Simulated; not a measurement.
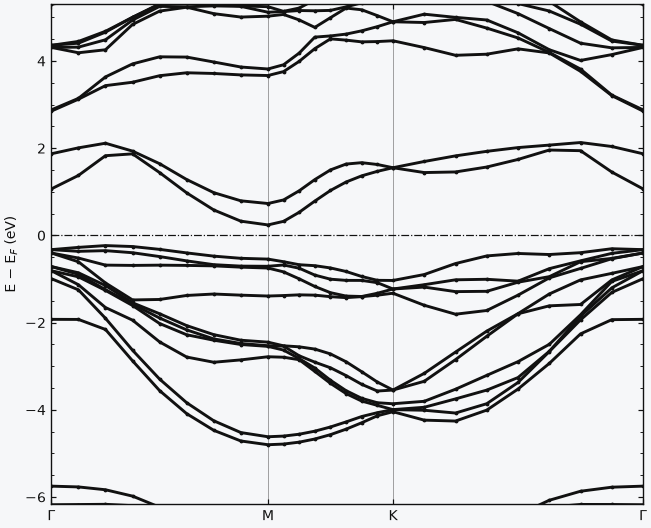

Band structure. Energies are counted from the Fermi level.

Question: Which system does the plot belong to?
A. SnSe₂ (slab), 6 atoms in the cell, bilayer, upper layer shifted by (0.333, 0.667); PBE+D3(BJ)
B. NiO₂ (slab), 3 atoms in the cell, 1T type, biaxial strain −0.040, atoms relaxed; PBE+D3(BJ), no spin polarisation
C. PtSe₂ (slab), 3 atoms in the cell, 1T type, in a field of -0.2 V/Å along the normal; PBE+D3(BJ)

Answer: A. The material is gapped. The gap along this path is 0.47 eV and indirect, from the valence-band top between Γ and M to the conduction-band bottom at M; the smallest direct gap is 0.78 eV, at M. The top valence band spans 0.8 eV and the lowest conduction band 1.7 eV. The direct gaps are 0.78 eV at M, 2.59 eV at K and 1.39 eV at Γ.

Computed with an electronic-structure code: DFT PBE+D3(BJ), scalar-relativistic, plane waves, PAW, no spin polarisation, 12×12×1 k mesh, 420 eV cutoff, Gaussian smearing of 0.02 eV.

Timing: 3 timed runs behind this (inputs of 3 to 6 atoms) took 17 s to 3.2 min of wall time each, on 2 threads of Arm Neoverse V2 or Intel Xeon Platinum 8488C (Sapphire Rapids). The hosts were shared, and the program was a development build.
